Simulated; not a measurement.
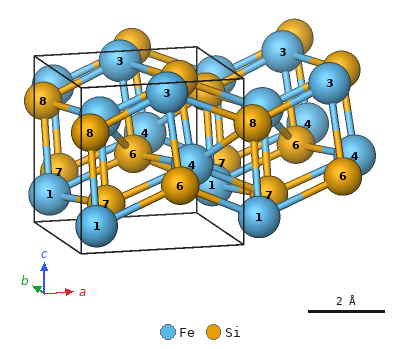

This is the input geometry for a relaxation of solid FeSi (set up in P2_13). The picture is a ball-and-stick view of the cell of the calculation, repeated 2 × 2 × 1 with one cell outlined, seen slightly off an axis.

Method: DFT PBE, scalar-relativistic, plane waves, PAW.

The input:
```yaml
crystal:
  lattice:
    - [4.46700001, 0.0, 0.0]
    - [0.0, 4.46700001, 0.0]
    - [0.0, 0.0, 4.46700001]
  atoms:
    - { symbol: Fe, position: [0.134, 0.134, 0.134] }
    - { symbol: Fe, position: [0.366, 0.866, 0.634] }
    - { symbol: Fe, position: [0.634, 0.366, 0.866] }
    - { symbol: Fe, position: [0.866, 0.634, 0.366] }
    - { symbol: Si, position: [0.84450001, 0.84450001, 0.84450001] }
    - { symbol: Si, position: [0.65549999, 0.15549999, 0.34450001] }
    - { symbol: Si, position: [0.34450001, 0.65549999, 0.15549999] }
    - { symbol: Si, position: [0.15549999, 0.34450001, 0.65549999] }
basis:
  ecutwfc: 420
kpoints:
  mp_grid: { grid: [8, 8, 8] }
hamiltonian:
  xc: pbe
scf:
  occupations: { method: gaussian, width: 0.01 }
output:
  forces: true
  stress: true
  eigenvalues: true
  write_density: true
  write_potential: true
  elf: true
  volumetric_format: npy
relax:
  adjacent_minimum: "off"
  f_tol: 0.01
  max_steps: 80
  cell: { stress_tol: 0.05 }
```

Command:
```bash
dft run input.yaml --threads 1 --pin off --max-ram 2560MiB --backend cpu --events-out ev --progress --plain --runs-dir out
```

Q: Where does the relaxation end?

A: The largest moves relative to the cell, 0.029 Å, are those of Si5, Si6, Si7 and Si8. Si5 goes along [−1 −1 −1]. Largest moves by element: Si 0.029 Å, Fe 0.015 Å. The drawn cell changes as follows: a = b = c 4.467 → 4.448 Å (−0.4 %); the volume changes by −1.3 %. Some distances before and after: Fe1–Si5 2.240 → 2.275 Å, Fe1–Si6 2.337 → 2.310 Å, Fe1–Si6 (another image) 2.514 → 2.501 Å. The space group stays P2_13 (No. 198). The energy falls by 47.6 meV per cell of the calculation in 3 accepted moves (4 points after the start). The largest force component goes from 0.31 to 0.00023 eV/Å. The pressure goes from −2.65 to −0.02 GPa. The SCF was repeated once at an unchanged geometry on a basis and grid sized afresh for the cell, which shifted the energy by 0.4 meV per cell of the calculation at most.

Limits of the set-up: an element that often carries a moment was run without spin polarisation.

The PBE cell relaxation behind this (8 atoms in its input) took 1.9 min (wall time) on one thread of Arm Neoverse V1, with a peak memory of 0.42 GiB. The host was shared, so the time is rough. The program was a development build.
